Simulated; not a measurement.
VAs2. A set of calculations on one system.

Space group C2/m; computed without spin polarisation. The cell comes from a database of computed structures, not from a measurement.

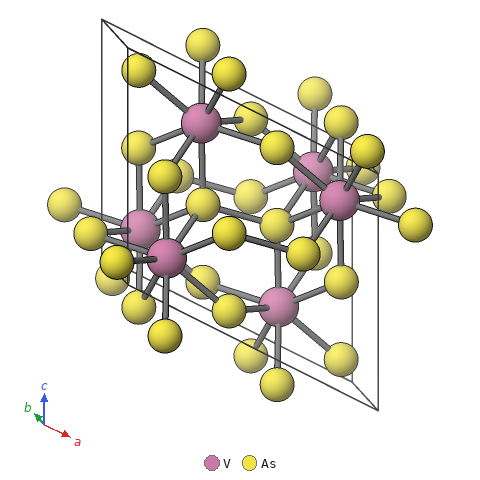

The conventional cell.

```
CELL_PARAMETERS angstrom
9.04010 0.00000 0.00000
0.00000 3.28647 0.00000
-3.73222 0.00000 6.47566
ATOMIC_POSITIONS crystal
V 0.34537 0.50000 0.80540
V 0.84537 0.00000 0.80540
V 0.65463 0.50000 0.19460
V 0.15463 0.00000 0.19460
As 0.09591 0.50000 0.89547
As 0.59591 0.00000 0.89547
As 0.90409 0.50000 0.10453
As 0.40409 0.00000 0.10453
As 0.64758 0.50000 0.53483
As 0.14758 0.00000 0.53483
As 0.35242 0.50000 0.46517
As 0.85242 0.00000 0.46517
```

Computed with an electronic-structure code, DFT PBE, scalar-relativistic, plane waves, PAW.

Core electrons are frozen (PAW), so the maps are meaningful between the atoms, not at the nuclei.

### 1. Bonding charge

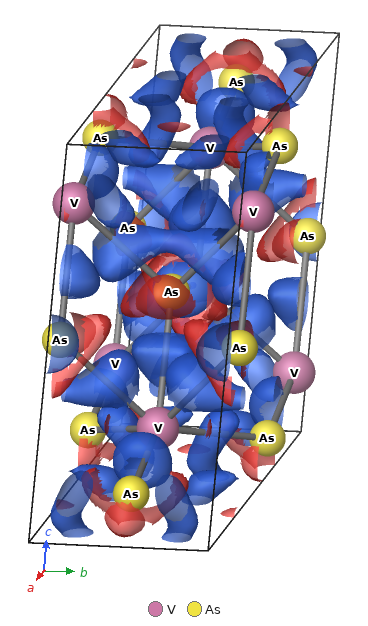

Bonding charge density, ρ(crystal) − Σ ρ(neutral atoms): blue surfaces at +0.04 and red ones at −0.04 e/Å³, in the conventional cell seen slightly off an axis (the regions close to the nuclei are left out). Cores are masked to 0.9 Å (V) and 0.8 Å (As).

**What does the deformation density say about the bonding?**

As–As (2.45 Å): Δρ is +0.12 e/Å³ at the midpoint, where it peaks: a build-up of bond charge.
- As–V (2.53 Å): Δρ is +0.09 e/Å³ at the midpoint, with a peak of 0.1 e/Å³ 1.1 Å from As: bond charge of a polar bond.
- V–V (2.86 Å): Δρ is +0.03 e/Å³ at the midpoint.
- Over the whole cell, outside the masked cores, the largest gain, 0.12 e/Å³, lies 1.2 Å from an arsenic nucleus, and the largest loss, 0.08 e/Å³, lies 0.9 Å from an arsenic nucleus.
- The rearranged charge, half the integral of |Δρ|, is about 0.19 e an atom.
- Bader charges: V +1.02 and As −0.65 to −0.38 e.

### 2. States by energy

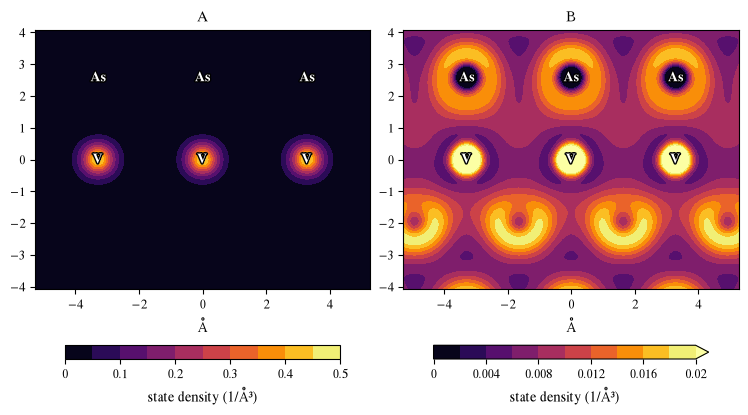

VAs2: densities of the states in two energy windows, on the (100) plane of the conventional cell.

**The windows, about the Fermi level, are −6.6 to −4.4 eV and 0.0 to +1.2 eV. Which panel shows which?**

Panel A: 0.0 to +1.2 eV, the empty states just over the Fermi level, mainly V 3d (80 %) and As 4p (15 %).
Panel B: −6.6 to −4.4 eV, the lower third of the occupied valence band, mainly As 4p (80 %) and V 3d (10 %).
The characters are Löwdin shares on a minimal set of atomic orbitals.

### 3. Another level of theory

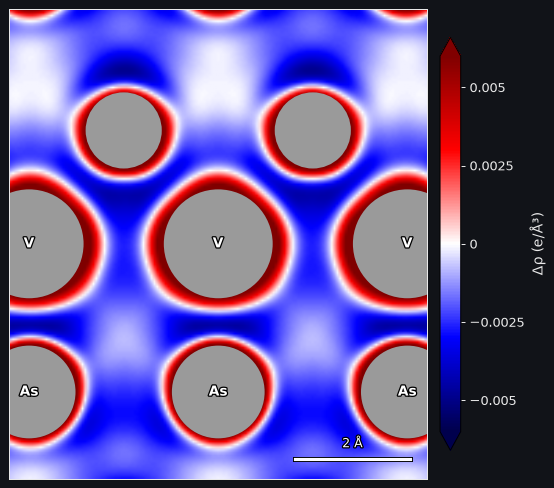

VAs2: difference of two self-consistent densities at the same geometry, ρ(LDA) − ρ(PBE), on the (100) plane of the conventional cell. Grey discs cover the cores, where the PAW densities can't be compared. Cores are masked to 0.9 Å (V) and 0.8 Å (As).

Both runs: unnamed code, scalar-relativistic, plane waves and PAW, same cutoff, k-points and PAW files (made with PBE).

**How does the change of level move the electrons?**

Against PBE, and outside the masked cores, the largest gain lies at the edge of the masked core of V, and the largest loss, 0.008 e/Å³, lies 1.2 Å from an arsenic nucleus.
- Bader charges are V +1.02 and As −0.65 to −0.38 e with PBE and V +0.94 and As −0.59 to −0.34 e with LDA.
- At this volume the pressure is 2 GPa with PBE and −7 GPa with LDA.

### 4. Moving an atom

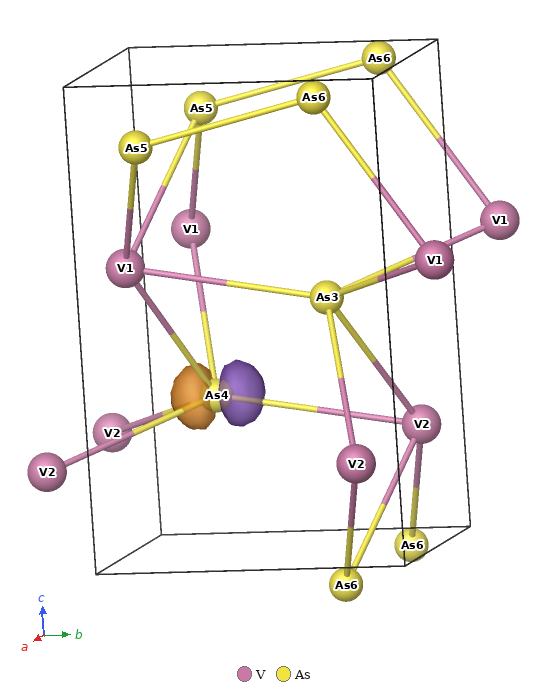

VAs2: one atom of the 6-atom cell (and its periodic copies) was moved a little. Density after less density before, orange at +1 and purple at −1 e/Å³, seen slightly off an axis; cell a = 3.29 Å, b = 4.81 Å, c = 6.73 Å, α = 78.84°, β = 75.86°, γ = 70.02°. The lobes lie largely inside the PAW sphere, where the density is a smoothed one.

**Which atom moved, and which way?**

As4 moved towards the orange lobe, to the left in the picture. In the run the shift was 0.05 Å along [1 −2 0] in the axes of the cell drawn.

**How much does the computed force on the atom change?**

The force on it changes by 0.54 eV/Å along the move, against it: a stiffness of about 11 eV/Å² for this sublattice shift.

### 5. Change of volume

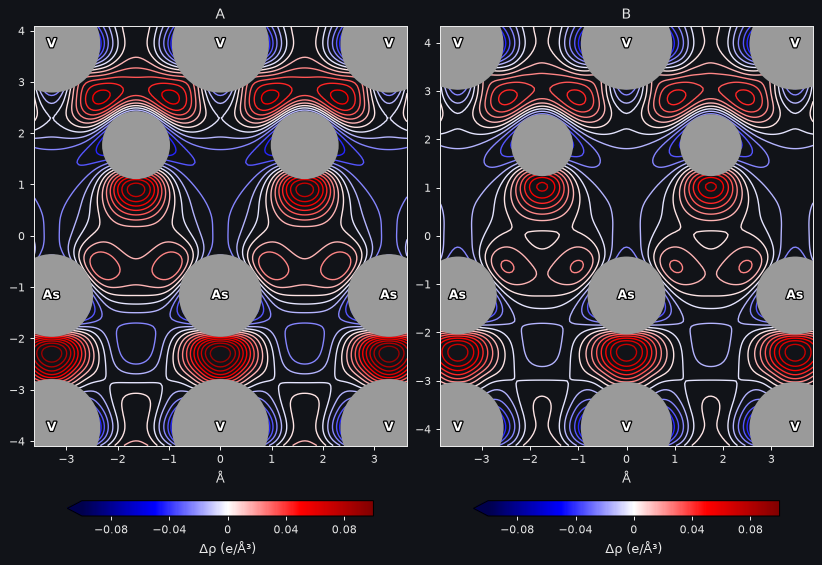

VAs2: deformation density on the (100) plane of the conventional cell at two volumes, with the same fractional coordinates and one colour scale. Grey discs cover the cores.

**How do the two volumes compare, and how does the bonding charge respond?**

B is the larger cell: B has 120 % of the volume of A.
- From A to B, As–V goes from 2.53 to 2.68 Å, and Δρ at its midpoint from +0.09 to +0.07 e/Å³.
- The pressure is 2 GPa in A and −15 GPa in B.
- Bader charges in A: V +1.02 and As −0.65 to −0.38 e; in B: V +1.06 and As −0.66 to −0.40 e.
- The rearranged charge is 0.19 e an atom in A and 0.18 e in B.
- The scaled cell isn't relaxed: forces reach 0.6 eV/Å.

### 6. Putting it together

Charge passes from V (Pauling electronegativity 1.63) to As (2.18), the direction that the scale predicts; the Bader charges fall short of whole formal charges, as they usually do. LDA binds more tightly than PBE and wants a smaller cell, which shows in its lower pressure at this volume. The two pressures give a mean stiffness −ΔP/Δln V of about 91 GPa over this range, with the atoms held at their fractional positions.

Run times: 3 min (base cell), 2.7 min (state densities), 2.6 min (LDA), 3.6 min (moved atom) and 3.4 min (scaled cell), on 2 threads of Arm Neoverse N1 (shared host).
